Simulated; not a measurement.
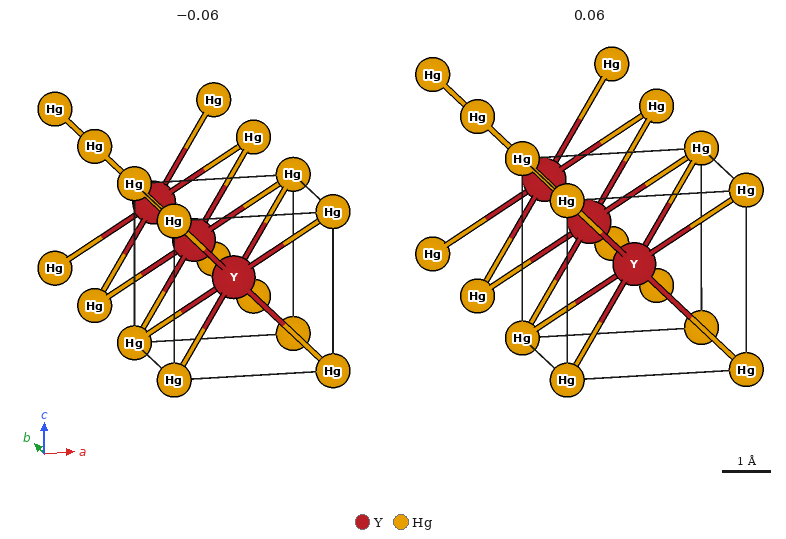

Solid YHg (set up in Pm-3m), under equal strain along all axes (cell held, atoms fixed by symmetry), with energies (extrapolated to zero smearing) counted from the relaxed crystal, which is the row at zero. The picture shows the first and the last member. Style: ball-and-stick. Shown: the cell of the calculation, repeated 1 × 3 × 1 with one cell outlined, slightly off an axis.

Computed with an electronic-structure code: DFT PBEsol, scalar-relativistic, plane waves, PAW. Settings: plane-wave cutoff 420 eV; k-point mesh 14 × 14 × 14; occupations gaussian; smearing width 0.1 eV; no spin polarisation.

```csv
strain,energy (meV/atom),a (Å)
−0.06,226.92,3.446
−0.04,?,?
−0.02,21.85,3.593
0.0,0.00,3.666
0.02,19.19,3.739
0.04,71.78,3.813
0.06,150.96,3.886
```

Q: Estimate the missing row from the others, and compare with the calculation.

A: A parabola through three neighbouring rows (−0.06, −0.02, 0.0) gives, with Lagrange weights, (0.3333)(226.92) + (1.0000)(21.85) + (−0.3333)(0.00) = 97.48 meV/atom. The calculation gives 93.78 meV/atom (a = 3.519 Å). The estimate is 3.70 meV/atom too high. From the first member to the last: Y–Y 3.446 → 3.886 Å, Hg–Y 2.984 → 3.365 Å.

The whole series:

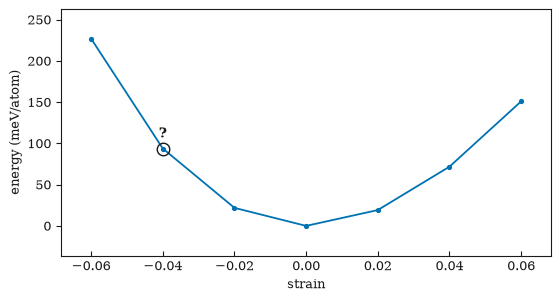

Whether another phase lies lower wasn't checked.

Cost: 7 of the runs behind this (PBEsol single point; inputs of 2 atoms) took 3.8 to 7 s of wall time each (median 4.7 s), on one thread of Arm Neoverse V2. Launch command: `dft run input.yaml --threads 1 --pin off --max-ram 2560MiB --backend cpu --events-out ev --progress --plain --runs-dir out`. The hosts were shared with other jobs. The program was a development build.
